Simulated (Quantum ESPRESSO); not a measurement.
## Energy of BeSe along an even scaling of the cell

System: BeSe (F-43m, 2 atoms in the cell).
Method: Kohn-Sham DFT of a periodic cell, PBE, SSSP 1.3 efficiency PBE, no spin polarisation (Quantum ESPRESSO 7.5).

The 7 runs differ only in the geometry, by an even scaling of the cell at fixed fractional positions. The structure derives from an entry of the Crystallography Open Database.

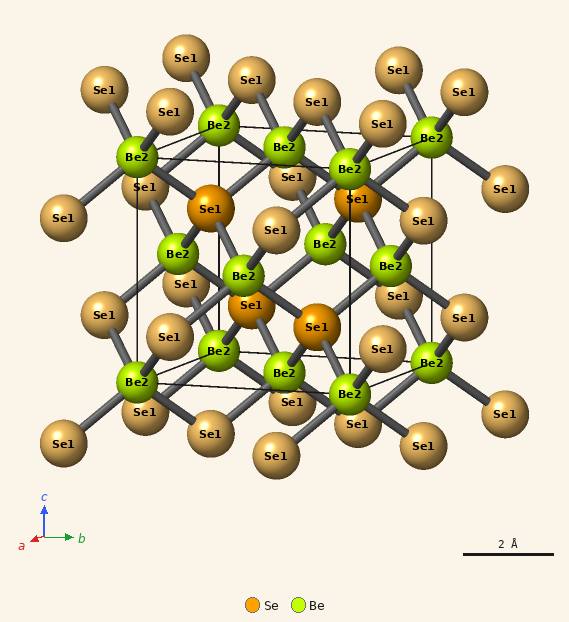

Figure 1. The structure of run 4 (ball-and-stick view of the cell 4 times as large as that of the calculation, set on its symmetry axes, seen slightly off an axis; neighbours outside the cell are drawn fainter; atoms are numbered from 1 in the order of the input). An atom can appear more than once, as a periodic image.

### Input of run 4
```
&CONTROL
  calculation = 'scf'
  prefix = 'pwscf'
  outdir = './tmp'
  pseudo_dir = './pseudo'
  tstress = .true.
  disk_io = 'nowf'
/
&SYSTEM
  ibrav = 0
  nat = 2
  ntyp = 2
  ecutwfc = 55
  ecutrho = 440
  nbnd = 10
  occupations = 'smearing'
  smearing = 'fd'
  degauss = 0.00367493
/
&ELECTRONS
  conv_thr = 4d-10
  electron_maxstep = 120
  mixing_beta = 0.5
/
ATOMIC_SPECIES
Se    78.9710 Se_pbe_v1.uspp.F.UPF
Be     9.0122 be_pbe_v1.4.uspp.F.UPF
CELL_PARAMETERS angstrom
   0.0000000000    2.5350000000    2.5350000000
   2.5350000000    0.0000000000    2.5350000000
   2.5350000000    2.5350000000    0.0000000000
ATOMIC_POSITIONS crystal
Se     0.7500000000    0.7500000000    0.7500000000
Be     0.0000000000    0.0000000000    0.0000000000
K_POINTS automatic
9 9 9 0 0 0
```

Command:
```bash
OMP_NUM_THREADS=1 mpirun -n 2 pw.x -nk 2 -in pw.in > pw.out
```

Run 2 differs from it as follows:
```diff
-   0.0000000000    2.5350000000    2.5350000000
-   2.5350000000    0.0000000000    2.5350000000
-   2.5350000000    2.5350000000    0.0000000000
+   0.0000000000    2.5007390434    2.5007390434
+   2.5007390434    0.0000000000    2.5007390434
+   2.5007390434    2.5007390434    0.0000000000
```

### Results, with one run withheld

```tsv
run	volume per atom (Å³)	free energy per atom, from the lowest run given (meV)	pressure (GPa)	gap on the mesh (eV)
1	15.313	71.38	12.24	2.46
2	15.639	?	?	?
3	15.965	31.31	7.58	2.56
4	16.290	17.94	5.57	2.61
5	16.616	8.50	3.73	2.65
6	16.942	2.62	2.05	2.69
7	17.268	0.00	0.52	2.73
```

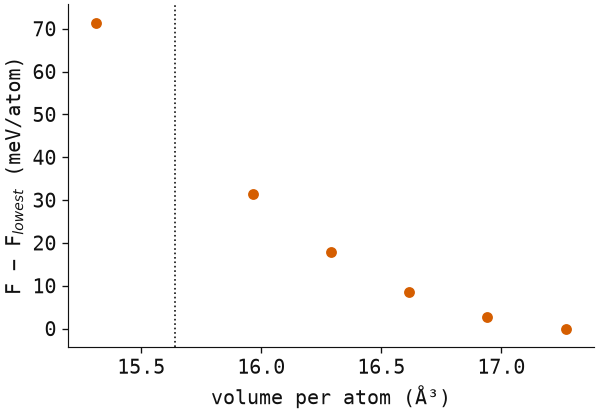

Figure 2. Free energy per atom of the runs given; the dotted line marks run 2.

Fit the runs given and predict run 2.

A cubic polynomial in V^(−2/3) (the Birch–Murnaghan form), fitted to the 6 runs given, misses them by at most 0.02 meV per atom. With x = V^(−2/3) − 0.15506 Å⁻², it reads F = 15.044 + 5017.5 x + 4.1149e+05 x² − 2.664e+05 x³ (meV per atom). At run 2 it gives 48.98 meV per atom, and the run itself gives 48.98. The slope of the fit gives a pressure −dF/dV of 9.81 GPa there, and the run prints 9.80 GPa. The fit has no minimum inside this range. The gap on the mesh goes, without turning, from 2.46 eV in run 1 to 2.73 eV in run 7; run 2 has 2.51 eV. These are gaps of this functional on this mesh, which can miss the band edges; they aren't the measured gap.

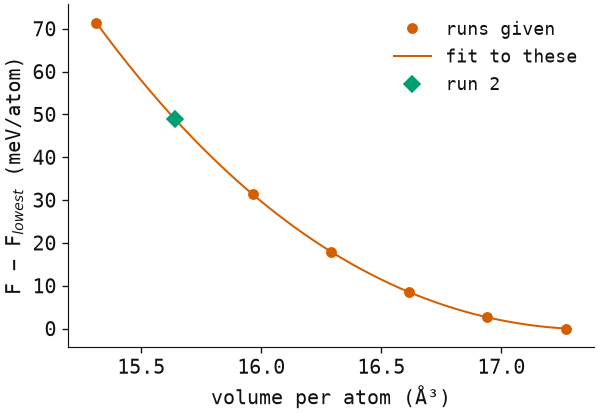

Figure 3. The fit and the withheld run.

### Some lines of the output (run 2)
```
[...]
     unit-cell volume          =     211.0725 (a.u.)^3
     number of k points=    35  Fermi-Dirac smearing, width (Ry)=  0.0037
     total energy              =     -71.95853306 Ry
     total energy              =     -71.95846896 Ry
     total energy              =     -71.95892643 Ry
     total energy              =     -71.95897792 Ry
     total energy              =     -71.95897966 Ry
     total energy              =     -71.95897968 Ry
     the Fermi energy is     7.5054 ev
!    total energy              =     -71.95897968 Ry
     The total energy is F=E-TS. E is the sum of the following terms:
     Computing stress (Cartesian axis) and pressure
          total   stress  (Ry/bohr**3)                   (kbar)     P=       98.02
```

Timing: 7 timed runs behind this (PBE single point; inputs of 2 atoms) needed 4.3 to 5.1 s of wall time each (median 4.5 s), on 2 MPI ranks of AMD EPYC 9R45 (Zen 5). The hosts were shared with other jobs, which can slow a run.
